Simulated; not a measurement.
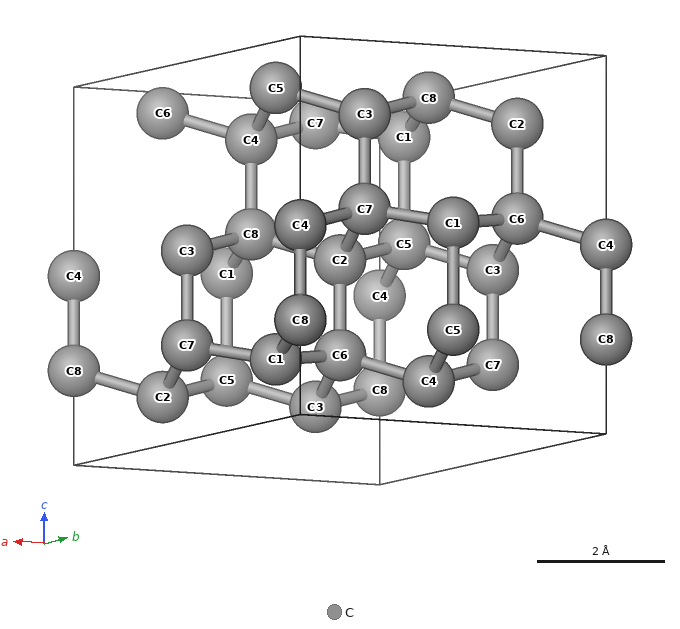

Fig. 1: The structure as given in the input (ball-and-stick view of the cell 3 times as large as that of the calculation, set on its symmetry axes, seen at an oblique angle; atoms are numbered from 1 in the order of the input). An atom can appear more than once, as a periodic image. Near neighbours in the periodic cell (some may lie outside the picture): C has 4 C at 1.49 to 1.74 Å.

# Two runs on C

System: C (R3m, 8 atoms in the cell).
Method of run 1: DFT r2SCAN, scalar-relativistic, plane waves, PAW, no spin polarisation.

The structure derives from an entry of the Crystallography Open Database. Text and figures count atoms from 1; the logs count them from 0 in places.

Input file, run 1:
```yaml
crystal:
  lattice:
    - [3.5602834153, 0.0, 0.0]
    - [0.0, -3.5602834153, 0.0]
    - [0.0, 0.0, -3.5602834153]
  atoms:
    - { symbol: C, position: [0.4675671736, 0.0324328264, 0.0324328264] }
    - { symbol: C, position: [0.0, 0.5, 0.0] }
    - { symbol: C, position: [0.0, 0.0, 0.5] }
    - { symbol: C, position: [0.5, 0.5, 0.5] }
    - { symbol: C, position: [0.75, 0.75, 0.75] }
    - { symbol: C, position: [0.25, 0.25, 0.75] }
    - { symbol: C, position: [0.25, 0.75, 0.25] }
    - { symbol: C, position: [0.75, 0.25, 0.25] }
basis:
  ecutwfc: 500
kpoints:
  mp_grid: { grid: [6, 6, 6] }
hamiltonian:
  xc: r2scan
scf:
  occupations: { method: gaussian, width: 0.05 }
output:
  forces: true
  stress: true
  eigenvalues: true
```

Launched with:
```bash
dft run input.yaml --threads 1 --pin off --max-ram 2560MiB --backend cpu --events-out ev --progress --plain --runs-dir out
```

Hardware: 1 thread of Intel Xeon (Granite Rapids), 192 GiB of memory available, shared host.

Output, shortened to warnings, some set-up lines, iterations and results (run 1):
```
Basis set: ecut = 500 eV, 1189 PW (Γ), exchange–correlation on 108×108×108 points (64 copies of the dense FFT grid, shifted against one another)
Symmetry: 6 space group operations
k-points: 32 of 216 (time reversal used)
Initial density: superposition of atomic densities (neutral atoms: chi_scale 0, normalization atom), corrected by the library's trained network
[...]
SCF iter   1: F=—  HF=-2011.433234 eV  |F-HF|=—  |Δ(HF+E_count)|=         —  Δρ=9.27e-3  dr2=1.25e-2  dr2_τ=1.56e0  ethr=1.77e-3  ⟨swp⟩=5.8  Hψ=3871  notcnv=0  defer=14
SCF iter   2: F=—  HF=-2011.657057 eV  |F-HF|=—  |Δ(HF+E_count)|=   2.24e-1  Δρ=6.29e-3  dr2=5.26e-3  dr2_τ=2.95e-4  ethr=3.89e-5  ⟨swp⟩=2.0  Hψ=1700  notcnv=0  defer=93
SCF iter   3: F=—  HF=-2011.657025 eV  |F-HF|=—  |Δ(HF+E_count)|=   3.24e-5  Δρ=1.25e-3  dr2=2.43e-4  dr2_τ=9.97e-5  ethr=1.64e-5  ⟨swp⟩=2.3  Hψ=1205  notcnv=0  defer=61
SCF iter   4: F=—  HF=-2011.657088 eV  |F-HF|=—  |Δ(HF+E_count)|=   6.33e-5  Δρ=2.61e-4  dr2=1.27e-5  dr2_τ=1.04e-6  ethr=7.60e-7  ⟨swp⟩=2.5  Hψ=1182  notcnv=0  defer=61
SCF iter   5: F=—  HF=-2011.657086 eV  |F-HF|=—  |Δ(HF+E_count)|=   2.29e-6  Δρ=6.02e-5  dr2=8.40e-7  dr2_τ=2.05e-7  ethr=3.96e-8  ⟨swp⟩=2.1  Hψ=1137  notcnv=0  defer=61
SCF iter   6: F=-2011.657086 eV  HF=-2011.657086 eV  |F-HF|=3.07e-8  |Δ(HF+E_count)|=   5.53e-8  Δρ=1.93e-5  dr2=5.71e-8  dr2_τ=1.18e-8  ethr=3.13e-10  ⟨swp⟩=9.7  Hψ=3449  …
SCF 1 converged in 6 iterations: F = -2011.657086 eV  dr2 = 5.71e-8
SCF converged after 6 iterations
Free energy (F): -2011.657086 eV
Harris-Foulkes:  -2011.657086 eV  (|F-HF|=3.07e-8)
Internal energy: -2011.657086 eV  (E = F + TS)
E sigma→0 (E₀):  -2011.657086 eV
Fermi energy:    15.615060 eV
--- Per-component energies (eV) ---
  E_band       = 122.755375
  E_kinetic    = 738.854282
  E_local      = -486.988937  (includes V_loc(G=0)·N_el)
  E_nonlocal   = 210.848980
  E_hartree    = 107.673563
  E_xc         = -383.899212
  E_vxc        = -530.556493  (∫ρ·V_xc dr)
  E_paw        = -805.941786  (= ΣΔE_a)
  E_vpaw       = -52.774922  (= ΣTr[D̂ρ^β])
  E_aug_tail   = 0.000033  (compensation charges beyond the density's cutoff)
  E_vtau       = 28.025814  (kinetic-family band-sum trace: ∫τ·v_τ [+ j·A + Jᵃ·Aᵃ] dr)
  E_ewald      = -1392.005820
  E_core_change = -0.198190  (= ΣΔE_core)
  E_smearing   = -0.000000  (= −TS)
  E_closure    = -0.000000  (closes the sum)
  Σ components = -2011.657086   (vs F -2011.657086, Δ=0.00e0)
--- Forces (eV/Å), atoms counted from 1 ---
  atom   1  C      4.20441871     4.20441871     4.20441871
  atom   2  C     -0.84420548    -0.84420548     0.71306745
  atom   3  C     -0.84420548     0.71306745    -0.84420548
  atom   4  C      0.71306745    -0.84420548    -0.84420548
  atom   5  C     -0.78547571    -0.78547571    -0.78547571
  atom   6  C     -1.06829909    -1.06829909    -0.30701344
  atom   7  C     -1.06829909    -0.30701344    -1.06829909
  atom   8  C     -0.30701344    -1.06829909    -1.06829909
  max |Σ_I F_I| component: 1.21e-5 eV/Å
--- Stress (GPa, compression-positive) ---
        3.368365       0.894815       0.894815
        0.894815       3.368365       0.894815
        0.894815       0.894815       3.368365
  P = ⅓ Tr σ = 3.3684 GPa (33.684 kbar)
```

Run 2 used a changed input.

The two runs side by side:

```csv
quantity,run 1,run 2
outcome,converged,converged
free energy per atom (eV),−251.4571,−251.5360
gap on the mesh (eV),2.51,4.15
pressure (GPa),3.37,0.77
largest force (eV/Å),7.282,4.080
SCF iterations,6,6
irreducible k-points,32,32
plane waves at Γ,1189,1189
wall time (shared host),3.6 s,3.5 s
```

Which change of the input explains these differences?

The change (lines with − go, lines with + come):
```diff
-    - { symbol: C, position: [0.4675671736, 0.0324328264, 0.0324328264] }
+    - { symbol: C, position: [0.5129731305, -0.0129731305, -0.0129731305] }
```

With the same functional and potentials, run 2 lies 78.9 meV per atom lower. The gap on the mesh goes from 2.51 to 4.15 eV. The pressure goes from 3.37 to 0.77 GPa. The largest force goes from 7.282 to 4.080 eV/Å. The number of SCF iterations is the same.

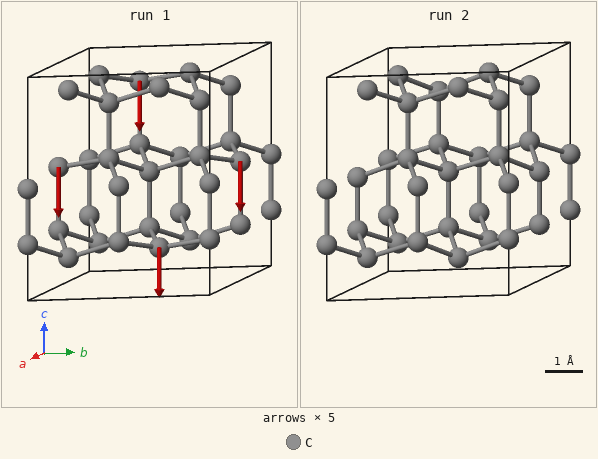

Fig. 2: The two input geometries at one scale (ball-and-stick view of the cell 3 times as large as that of the calculation, set on its symmetry axes, seen slightly off an axis). The red arrows on the first give the shifts of the atoms relative to the cell, magnified 5 times. A C atom moves most: 0.28 Å. The lattice vectors keep their values. Among the contacts that change: C–C 1.742 → 1.462 Å, C–C 1.487 → 1.570 Å.

Output, shortened to warnings, some set-up lines, iterations and results (run 2):
```
Basis set: ecut = 500 eV, 1189 PW (Γ), exchange–correlation on 108×108×108 points (64 copies of the dense FFT grid, shifted against one another)
Symmetry: 6 space group operations
k-points: 32 of 216 (time reversal used)
Initial density: superposition of atomic densities (neutral atoms: chi_scale 0, normalization atom), corrected by the library's trained network
[...]
SCF iter   1: F=—  HF=-2012.063266 eV  |F-HF|=—  |Δ(HF+E_count)|=         —  Δρ=8.91e-3  dr2=9.75e-3  dr2_τ=1.55e0  ethr=1.77e-3  ⟨swp⟩=5.6  Hψ=3854  notcnv=0  defer=3
SCF iter   2: F=—  HF=-2012.288148 eV  |F-HF|=—  |Δ(HF+E_count)|=   2.25e-1  Δρ=6.18e-3  dr2=4.83e-3  dr2_τ=2.65e-4  ethr=3.05e-5  ⟨swp⟩=2.0  Hψ=1702  notcnv=0  defer=90
SCF iter   3: F=—  HF=-2012.287993 eV  |F-HF|=—  |Δ(HF+E_count)|=   1.55e-4  Δρ=2.01e-3  dr2=5.68e-4  dr2_τ=1.09e-4  ethr=1.51e-5  ⟨swp⟩=2.5  Hψ=1208  notcnv=0  defer=58
SCF iter   4: F=—  HF=-2012.288124 eV  |F-HF|=—  |Δ(HF+E_count)|=   1.31e-4  Δρ=4.37e-4  dr2=2.91e-5  dr2_τ=1.42e-6  ethr=1.78e-6  ⟨swp⟩=2.0  Hψ=1157  notcnv=0  defer=58
SCF iter   5: F=—  HF=-2012.288123 eV  |F-HF|=—  |Δ(HF+E_count)|=   6.16e-7  Δρ=3.54e-5  dr2=3.07e-7  dr2_τ=2.54e-8  ethr=9.09e-8  ⟨swp⟩=2.4  Hψ=1215  notcnv=0  defer=58
SCF iter   6: F=-2012.288123 eV  HF=-2012.288123 eV  |F-HF|=5.61e-9  |Δ(HF+E_count)|=   7.36e-8  Δρ=6.54e-6  dr2=9.52e-9  dr2_τ=2.61e-9  ethr=3.13e-10  ⟨swp⟩=8.8  Hψ=3379  …
SCF 1 converged in 6 iterations: F = -2012.288123 eV  dr2 = 9.52e-9
SCF converged after 6 iterations
Free energy (F): -2012.288123 eV
Harris-Foulkes:  -2012.288123 eV  (|F-HF|=5.61e-9)
Internal energy: -2012.288123 eV  (E = F + TS)
E sigma→0 (E₀):  -2012.288123 eV
Fermi energy:    15.656486 eV
--- Per-component energies (eV) ---
  E_band       = 123.010317
  E_kinetic    = 738.270975
  E_local      = -483.921150  (includes V_loc(G=0)·N_el)
  E_nonlocal   = 210.468811
  E_hartree    = 106.697029
  E_xc         = -383.864401
  E_vxc        = -530.469433  (∫ρ·V_xc dr)
  E_paw        = -805.895310  (= ΣΔE_a)
  E_vpaw       = -52.728168  (= ΣTr[D̂ρ^β])
  E_aug_tail   = 0.000034  (compensation charges beyond the density's cutoff)
  E_vtau       = 27.996383  (kinetic-family band-sum trace: ∫τ·v_τ [+ j·A + Jᵃ·Aᵃ] dr)
  E_ewald      = -1393.845922
  E_core_change = -0.198190  (= ΣΔE_core)
  E_smearing   = -0.000000  (= −TS)
  E_closure    = 0.000000  (closes the sum)
  Σ components = -2012.288123   (vs F -2012.288123, Δ=0.00e0)
--- Forces (eV/Å), atoms counted from 1 ---
  atom   1  C     -2.35565089    -2.35565089    -2.35565089
  atom   2  C      0.31102062     0.31102062    -0.29458096
  atom   3  C      0.31102062    -0.29458096     0.31102062
  atom   4  C     -0.29458096     0.31102062     0.31102062
  atom   5  C      0.94456571     0.94456571     0.94456571
  atom   6  C      0.43638483     0.43638483     0.21086239
  atom   7  C      0.43638483     0.21086239     0.43638483
  atom   8  C      0.21086239     0.43638483     0.43638483
  max |Σ_I F_I| component: 7.15e-6 eV/Å
--- Stress (GPa, compression-positive) ---
        0.769931       0.810925       0.810925
        0.810925       0.769931       0.810925
        0.810925       0.810925       0.769931
  P = ⅓ Tr σ = 0.7699 GPa (7.699 kbar)
```
